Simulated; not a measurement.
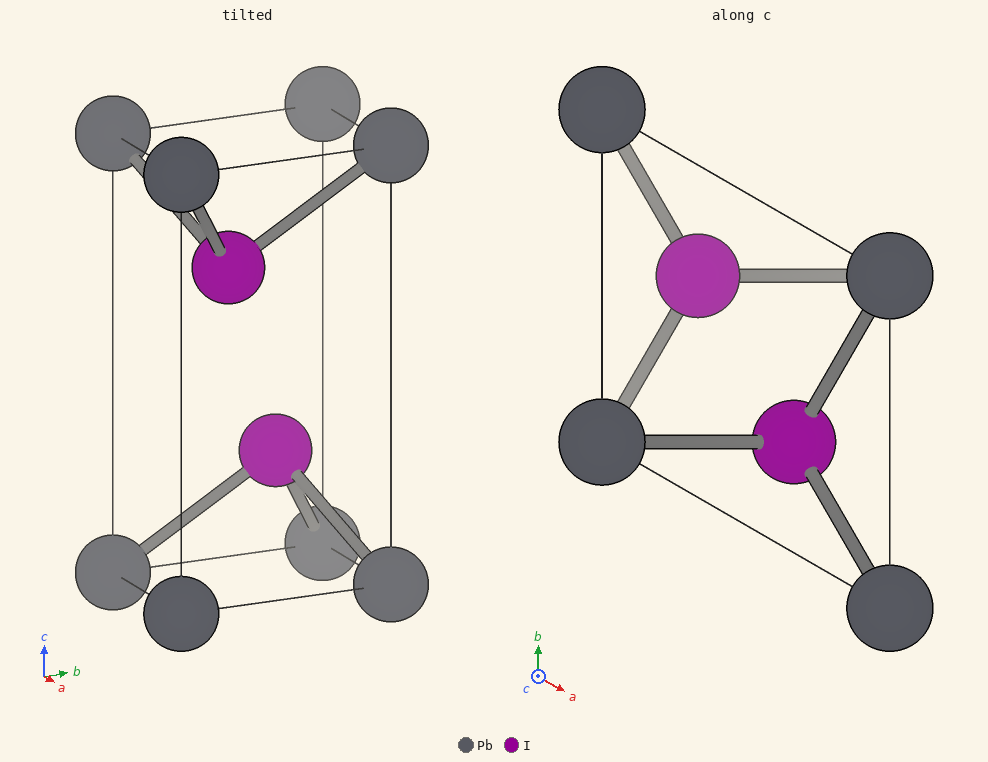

This ball-and-stick model is shown slightly off an axis and along the c axis. One conventional unit cell is framed, with atoms on its boundary repeated.

Cell parameters: a = 4.555 Å, b = 4.555 Å, c = 6.977 Å, α = 90.00°, β = 90.00°, γ = 120.00°.

What is the formula unit?

PbI₂. The cell holds 1 Pb, 2 I, counting shared atoms by their share.

Which of the 230 space groups is it?

P-3m1 (No. 164), with Pb on 1a and I on 2d.

Which prototype does it follow?

Cadmium iodide (CdI₂, 1T) type.

Describe the coordination of I.

Each I has three Pb in a trigonal pyramidal arrangement at about 3.2 Å.

How far does the bonding extend?

The contacts within bonding distance build PbI2 layers parallel to (001).

The structure was taken from a structure as deposited in the Crystallography Open Database. Earlier steps of the study may have refined or changed the cell and positions. It went into a calculation with the program.

Time and hardware: a run of the PBE single point behind this (3 atoms in its input) needed 1.4 s of wall time on 4 threads of Arm Neoverse V1, with a peak memory of 0.45 GiB. The host was shared, so the time is rough. The program was a development build.
